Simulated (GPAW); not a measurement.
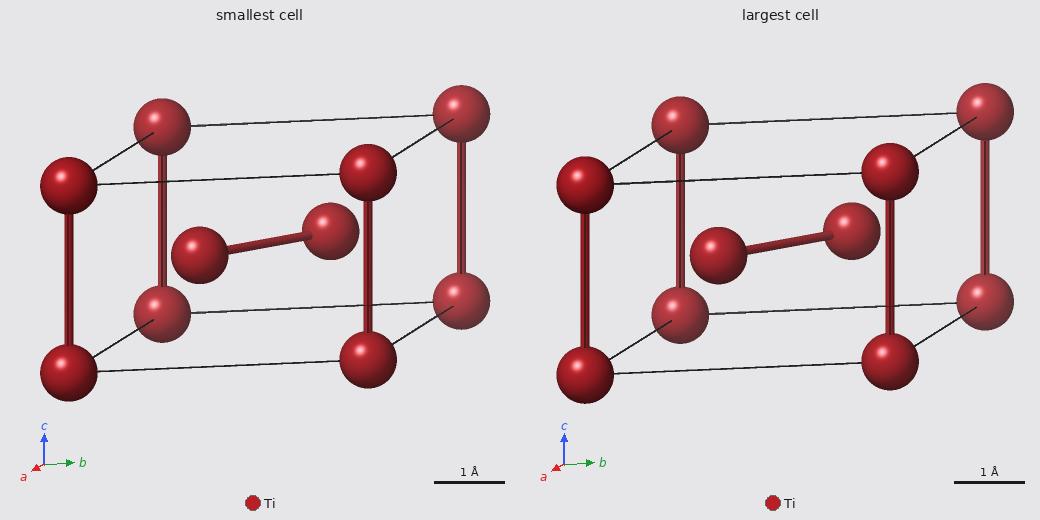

Ti, ω phase (AlB₂-like), space group P6/mmm (No. 191), relaxed (cell and atoms, zero pressure) with five choices of dispersion term on top of PBEsol; the smallest and the largest of the relaxed conventional cells are drawn to one scale (sticks follow a distance rule). The start was a structure listed in the Materials Project. This isn't the form of Ti at room conditions, which is hcp.

Alike in all runs: GPAW 26.7.0; functional PBEsol; potentials PAW data sets generated in the run's folder for this functional; cutoff 600 eV; k mesh 5 × 5 × 7 on the run's cell of 3 atoms; occupations fermi-dirac, width 0.05 eV; no spin polarisation; no spin-orbit coupling. All runs are metallic.

| level | volume (Å³/atom) | a (Å) | c (Å) |
| --- | --- | --- | --- |
| none | 16.43 | 4.507 | 2.801 |
| D3 | ? | ? | ? |
| D3(BJ) | 15.58 | 4.423 | 2.758 |
| D3(BJ)-ATM | 15.74 | 4.440 | 2.766 |
| D4 | 16.27 | 4.493 | 2.792 |

What does D3 give?

Volume 15.78 Å³/atom; a 4.441 Å; c 2.772 Å. That is between D3(BJ)-ATM and D4 in volume.

Order the levels by the relaxed volume, smallest first.

D3(BJ) (15.58 Å³/atom), D3(BJ)-ATM (15.74 Å³/atom), D3 (15.78 Å³/atom), D4 (16.27 Å³/atom), none (16.43 Å³/atom). Rows within a few tenths of a per cent can't be told apart.

Caveat: the grids may change between steps; pairwise dispersion terms can overbind metals strongly.

Run times: 5 timed runs behind this (inputs of 3 atoms) took 70 to 76 s of wall time each (median 75 s), on one thread of Intel Xeon 6975P-C (Granite Rapids). Of these: PBEsol+D3(BJ) cell relaxation, 70 s; PBEsol+D4 cell relaxation, 73 s; PBEsol+D3 cell relaxation, 76 s; PBEsol cell relaxation, 76 s. Each time covers all that its run computed. The hosts were shared with other jobs.
